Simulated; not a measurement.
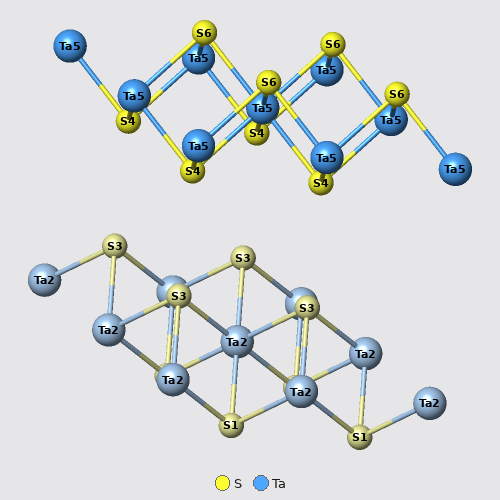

The system is a bilayer of two TaS₂ sheets (1T type), the upper one turned by 180 degrees about the normal (6 atoms in the cell); the picture shows the structure at the first grid point; the lower layer is drawn fainter. The upper layer of a bilayer is slid over the lower one; relaxed at each slide: nothing; the origin of the map has S4 above S3; the distance between the facing planes is held at 3.54 Å. Places are given modulo a cell vector. The map is drawn in real space over the plane of the slide. The grid has 6 × 6 points; 7 points were computed and 29 follow by symmetry. Energies are in meV/Å², from the lowest grid point. At a held distance the lowest stacking need not be the one that binds best once the distance relaxes. All numbers below come from an electronic-structure code, DFT PBE+D3(BJ), scalar-relativistic, plane waves, PAW. Settings: cutoff 420 eV, k-mesh 12×12×1, gaussian smearing 0.1 eV, no spin polarisation.

Its coordinates:

```yaml
crystal:
  lattice:
    - [3.34353, 0.00000, 0.00000]
    - [-1.67177, 2.89559, 0.00000]
    - [0.00000, 0.00000, 23.67024]
  atoms:
    - { symbol: S, position: [0.66668, 0.33334, 0.19011] }
    - { symbol: Ta, position: [0.00000, 0.00000, 0.25528] }
    - { symbol: S, position: [0.33334, 0.66667, 0.32045] }
    - { symbol: S, position: [0.33334, 0.66667, 0.47000] }
    - { symbol: Ta, position: [0.00001, 0.00001, 0.53517] }
    - { symbol: S, position: [0.66668, 0.33334, 0.60034] }
```

Range: slide of the upper layer along the first cell vector from 0.000 to 0.833; slide of the upper layer along the second cell vector from 0.000 to 0.833.

> Predict the map.

The lowest grid point is at (2/6, 4/6) of the cell vectors; the map holds 2 wells of about this depth. The highest grid point, (0/6, 0/6) of the cell vectors, lies 1.76 meV/Å² above the lowest. On the interpolated surface the easiest way out of the lowest well to a well of about the same depth near (4/6, 2/6) of the cell vectors passes a barrier of about 0.19 meV/Å². Facing atoms of the upper layer at the lowest point: S above S of a deeper plane, the Ta behind them above S; at the highest: S above S, the Ta behind them above Ta.

```
second ↓, first →   0/6   1/6   2/6   3/6   4/6   5/6
              5/6  1.36  0.77  0.19  0.19  0.77  1.36
              4/6  0.57  0.19  0.00  0.19  0.57  0.77
              3/6  0.19  0.19  0.19  0.19  0.19  0.19
              2/6  0.57  0.77  0.57  0.19  0.00  0.19
              1/6  1.36  1.36  0.77  0.19  0.19  0.77
              0/6  1.76  1.36  0.57  0.19  0.57  1.36
```

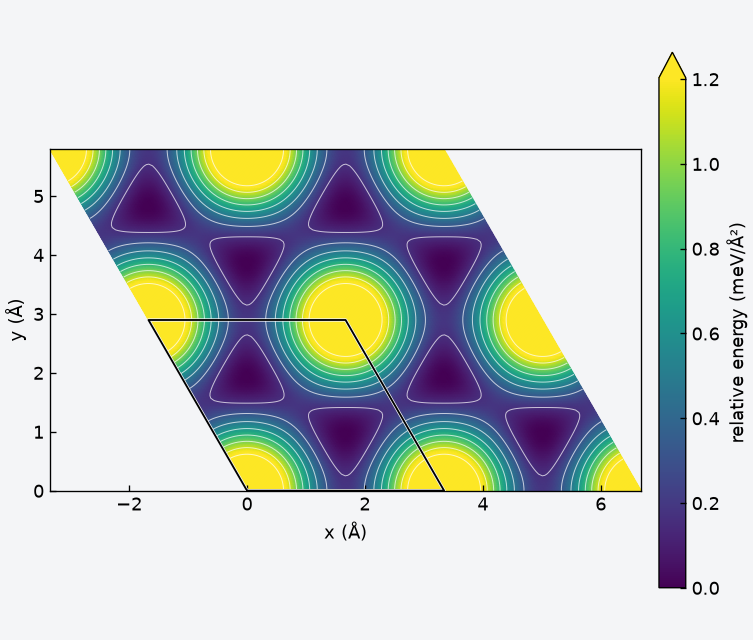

In the figure: a smooth colour map with a few white contour lines, the outline of one cell of the 2 × 2 shown, one colour for all values above the top of the scale. Between grid points the surface is interpolated.

Time for the 7 points that were run: 2.6 min on 1 thread of Intel(R) Xeon(R) Platinum 8259CL CPU @ 2.50GHz (Skylake/Cascade Lake) (shared host).
